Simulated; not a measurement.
System: Ir, space group Fm-3m (No. 225).

The given structure:
```
CELL_PARAMETERS angstrom
0.00000 -1.91970 -1.91970
-1.91970 0.00000 -1.91970
1.91970 1.91970 -3.83940
ATOMIC_POSITIONS crystal
Ir 0.50000 0.50000 0.50000
Ir 0.00000 0.00000 0.00000
```

Displacement pattern for amplitude 1 (x, y, z for each atom, in the order of the cell):
```
atom      x      y      z
 Ir1  -0.58  -0.58   0.58
 Ir2   0.58   0.58  -0.58
```

Calculation: a normal mode of the cell frozen into a crystal at growing amplitude, by plane-wave density functional theory with PAW datasets, free energies less that of the undisturbed cell; scalar-relativistic. Level: PBEsol, no spin polarisation.

| setting | value |
| --- | --- |
| wave cutoff | 420 eV |
| k mesh | 24×24×20 |
| occupations | Gaussian |
| smearing width | 0.15 eV |
| k shift | (0, 0, 0) (mesh steps) |
| start | as given |

The points at mode amplitude −0.09, −0.03, 0.06 and 0.12 follow from computed ones by symmetry.

What does the calculation give for the energy change against mode amplitude? The mode amplitude takes the values −0.120, −0.090, −0.060, −0.030, 0.000, 0.015, 0.030, 0.045, 0.060, 0.075, 0.090, 0.105, 0.120 Å.

The energy rises on both sides of the starting structure, which is therefore the lowest of these points. The energy change is 411.9 meV/cell at mode amplitude −0.120 Å and 411.9 meV/cell at 0.120 Å; the lowest computed point is at mode amplitude 0.000 Å (0.0 meV/cell), and no other minimum shows. The harmonic force constant k (E = k x²/2 near the start) is 54.9 eV/Å². The phonon wavenumber is 197 cm⁻¹.

```json
{"mode amplitude, largest move (Å)": "-0.120", "energy change (meV/cell)": "411.9"}
{"mode amplitude, largest move (Å)": "-0.090", "energy change (meV/cell)": "227.5"}
{"mode amplitude, largest move (Å)": "-0.060", "energy change (meV/cell)": "99.8"}
{"mode amplitude, largest move (Å)": "-0.030", "energy change (meV/cell)": "24.8"}
{"mode amplitude, largest move (Å)": "0.000", "energy change (meV/cell)": "0.0"}
{"mode amplitude, largest move (Å)": "0.015", "energy change (meV/cell)": "6.2"}
{"mode amplitude, largest move (Å)": "0.030", "energy change (meV/cell)": "24.8"}
{"mode amplitude, largest move (Å)": "0.045", "energy change (meV/cell)": "55.9"}
{"mode amplitude, largest move (Å)": "0.060", "energy change (meV/cell)": "99.8"}
{"mode amplitude, largest move (Å)": "0.075", "energy change (meV/cell)": "156.9"}
{"mode amplitude, largest move (Å)": "0.090", "energy change (meV/cell)": "227.5"}
{"mode amplitude, largest move (Å)": "0.105", "energy change (meV/cell)": "312.3"}
{"mode amplitude, largest move (Å)": "0.120", "energy change (meV/cell)": "411.9"}
```

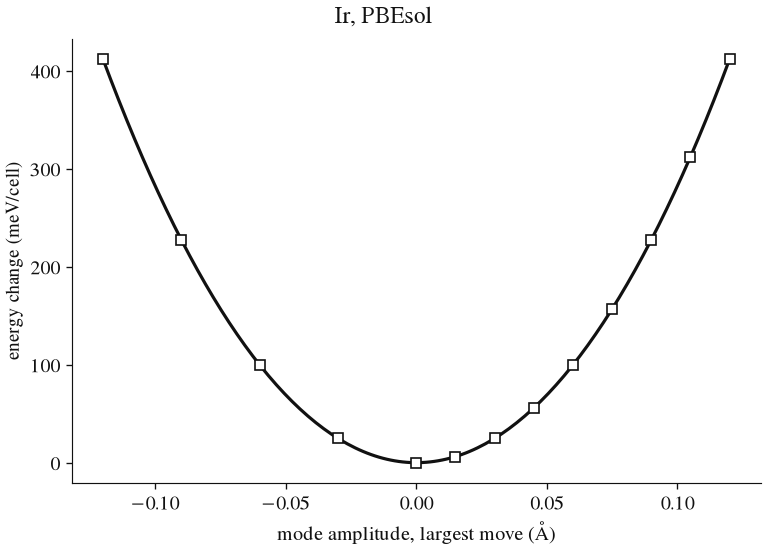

Keep in mind: reference crystal is not relaxed.

Timing: 9 of the runs behind this (PBEsol single point; inputs of 2 atoms) needed 18 to 26 s of wall time each (median 21 s), on 2 threads of Intel Xeon 6975P-C (Granite Rapids). Launch command: `dft run input.yaml --threads 2 --pin off --max-ram 5120MiB --backend cpu --events-out ev --progress --plain --runs-dir out`. The hosts were shared, and the program was a development build.
